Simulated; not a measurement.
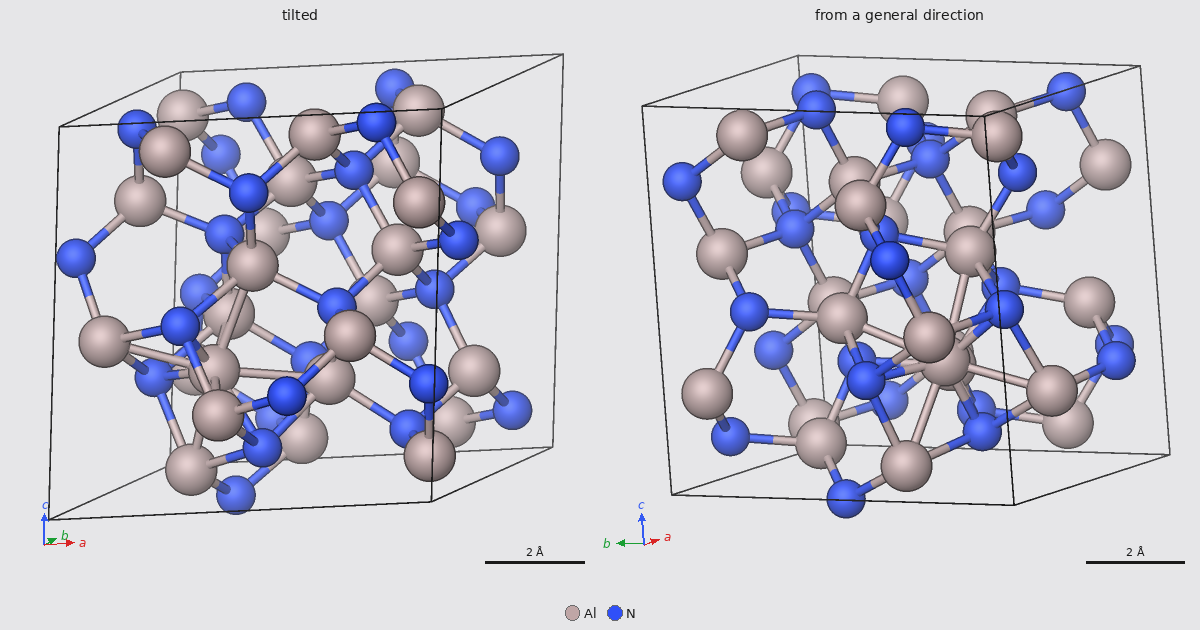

Ball-and-stick model, viewed slightly off an axis and from a general direction. The parallelepiped is the supercell. The host is AlN, in a cell of 48 sites, and the cell is neutral.

What defect is present?

Answer. An interstitial aluminium atom. It is bonded to six Al and three N (about 2.3 to 2.4 Å to Al, 1.9 Å to N).

Calculation details: unnamed code, DFT PBE, scalar-relativistic, plane waves, PAW; plane-wave cutoff 420 eV, the zone sampled with 2×2×2 points, Gaussian smearing of 0.01 eV, collinear spins.

Is a magnetic moment found?

Answer. Yes, 1.0 μB in the cell.

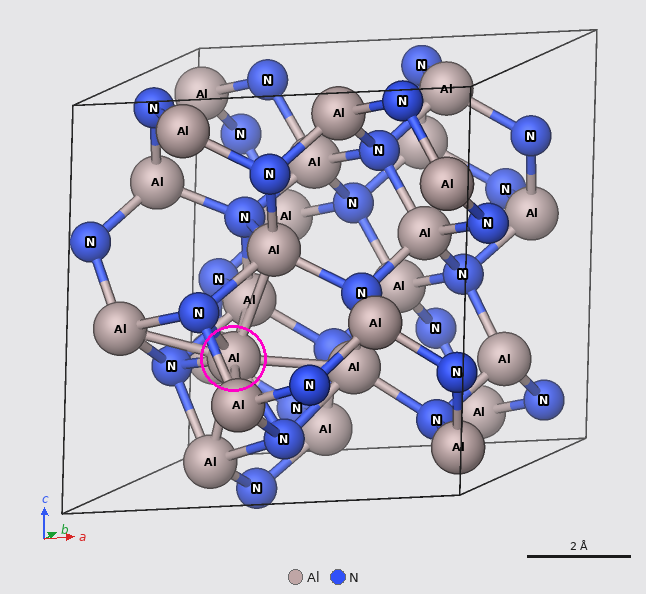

The same cell with a ring at the defect's site.

The atoms were relaxed in the host's cell with DFT PBE, scalar-relativistic, plane waves, PAW.

Run time: a run of the PBE relaxation behind this (49 atoms in its input) took 1.7 min on 4 threads of Arm Neoverse V2, with a peak memory of 1.6 GiB. The machine was shared with other jobs. The program was a development build.
